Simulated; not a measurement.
Ir: several calculations on one system

### Relaxation

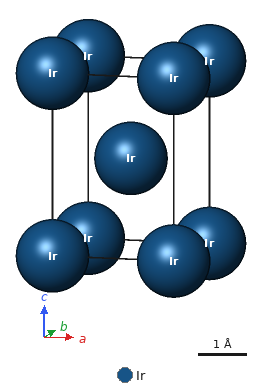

This is the input geometry for a relaxation of a crystal of Ir (set up in I4/mmm). The picture is a spheres-only view of the cell of the calculation, seen slightly off an axis.

Case: biaxial strain in the a-b plane of -2.0 %; c and atoms relaxed.

Method: DFT PBEsol, scalar-relativistic, plane waves, PAW.

Input file:
```yaml
crystal:
  lattice:
    - [1.8767699326, 1.8767699326, 0.0]
    - [-1.8767699326, 1.8767699326, 0.0]
    - [0.0, 0.0, 3.8761044322]
  atoms:
    - { symbol: Ir, position: [0.0, 0.0, 0.0] }
    - { symbol: Ir, position: [0.5, 0.5, 0.5] }
basis:
  ecutwfc: 420
kpoints:
  mp_grid: { grid: [20, 20, 14] }
hamiltonian:
  xc: pbesol
scf:
  occupations: { method: gaussian, width: 0.1 }
output:
  forces: true
  stress: true
  eigenvalues: true
relax:
  adjacent_minimum: "off"
  f_tol: 0.008
  max_steps: 40
  cell: { stress_tol: 0.015, fix: [a, b, gamma] }
```

Launched with:
```bash
dft run input.yaml --threads 1 --pin off --max-ram 2560MiB --backend cpu --events-out ev --progress --plain --runs-dir out
```

Q: What does the optimiser find from here?

A: Over 2 accepted moves (4 points after the start) the energy falls by 0.5 meV per atom. All forces vanish by symmetry, so only the cell relaxes. The pressure goes from 12.13 to 10.33 GPa. The line search rejected the trial step at point 1 of the run, counted from 0. At 1 point the geometry stayed and the basis and grid were re-selected for the new cell (energy shift of less than 0.05 meV per atom at most each time). The atoms keep their places relative to the cell (all moves are under 0.005 Å). Cell: a = b unchanged at 2.654 Å, c 3.876 → 3.893 Å (+0.4 %). Volume +0.4 %. Among the contacts that change: Ir1–Ir2 2.698 → 2.704 Å. The space group stays I4/mmm (No. 139). The run took 37 s on 1 thread of Intel(R) Xeon(R) 6975P-C (Granite Rapids), with other jobs on the host, peak memory 0.56 GiB.

### Relaxation

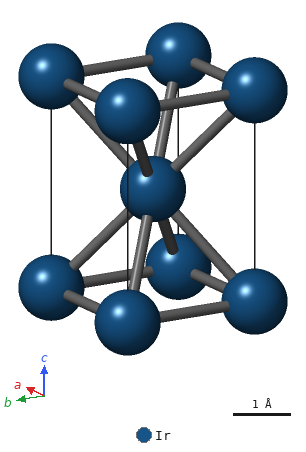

Starting structure of a crystal of Ir (set up in I4/mmm). Style: ball-and-stick. Shown: the cell of the calculation, from a free direction.

Case: biaxial strain in the a-b plane of -3.0 %; c and atoms relaxed.

Level of theory: DFT PBEsol, scalar-relativistic, plane waves, PAW.

The input:
```yaml
crystal:
  lattice:
    - [1.857619219, 1.857619219, 0.0]
    - [-1.857619219, 1.857619219, 0.0]
    - [0.0, 0.0, 3.8990852886]
  atoms:
    - { symbol: Ir, position: [0.0, 0.0, 0.0] }
    - { symbol: Ir, position: [0.5, 0.5, 0.5] }
basis:
  ecutwfc: 420
kpoints:
  mp_grid: { grid: [20, 20, 14] }
hamiltonian:
  xc: pbesol
scf:
  occupations: { method: gaussian, width: 0.1 }
output:
  forces: true
  stress: true
  eigenvalues: true
relax:
  adjacent_minimum: "off"
  f_tol: 0.008
  max_steps: 40
  cell: { stress_tol: 0.015, fix: [a, b, gamma] }
```

Command:
```bash
dft run input.yaml --threads 1 --pin off --max-ram 2560MiB --backend cpu --events-out ev --progress --plain --runs-dir out
```

What does the optimiser find from here?

After 2 accepted moves (4 points after the start) the energy has fallen by 1.4 meV per atom. All forces vanish by symmetry, so only the cell relaxes. The pressure goes from 19.23 to 16.18 GPa. The line search rejected the trial step at point 1 of the run, counted from 0. At 1 point the geometry stayed and the basis and grid were re-selected for the new cell (energy shift of less than 0.05 meV per atom at most each time). No atom moves by more than 0.005 Å relative to the cell. The drawn cell changes as follows: a = b unchanged at 2.627 Å, c 3.899 → 3.926 Å (+0.7 %); the volume changes by +0.7 %. Near-neighbour distances that change, for instance: Ir1–Ir2 2.693 → 2.703 Å. The space group stays I4/mmm (No. 139). Cost: 37 s on 1 thread of Intel(R) Xeon(R) 6975P-C (Granite Rapids), with other jobs on the host, peak memory 0.55 GiB.

History of the run:

```csv
step,"E − E(0), meV/atom","pressure, GPa","volume, Å³/atom",note
0,0.00,19.23,13.455,
1,1.32,12.16,13.678,rejected
2,-1.32,16.08,13.551,
3,-1.33,16.18,13.548,
4,-1.37,16.18,13.548,"same geometry, new basis"
```

### Series

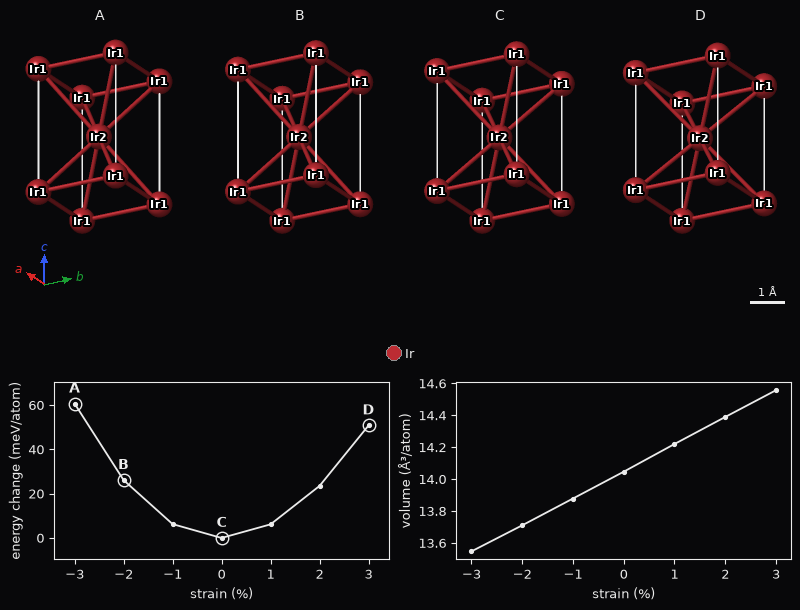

Members of a series of calculations on crystalline Ir (set up in Fm-3m), marked on the first curve. The picture is a ball-and-stick view of the cell of the calculation, seen from a free direction.

Computed with DFT PBEsol, scalar-relativistic, plane waves, PAW. Set-up: plane-wave cutoff 420 eV; k-point mesh 20 × 20 × 14; occupations gaussian; smearing width 0.1 eV; no spin polarisation.

Describe the series.

Answer. Biaxial strain in the a–b plane, c and atoms relaxed. A (strain −3.0 %): energy change 60.7 meV/atom, volume 13.55 Å³ per atom. B (strain −2.0 %): energy change 26.1 meV/atom, volume 13.71 Å³ per atom. C (strain 0.0 %): energy change 0.0 meV/atom, volume 14.05 Å³ per atom. D (strain 3.0 %): energy change 50.8 meV/atom, volume 14.56 Å³ per atom. The rest compares A with D. Cell: a = b 2.627 → 2.790 Å (+6.2 %), c 3.926 → 3.742 Å (−4.7 %). Volume +7.5 %. Among the bonded contacts that change: Ir–Ir 2.627 → 2.790 Å, Ir–Ir 2.703 → 2.719 Å.
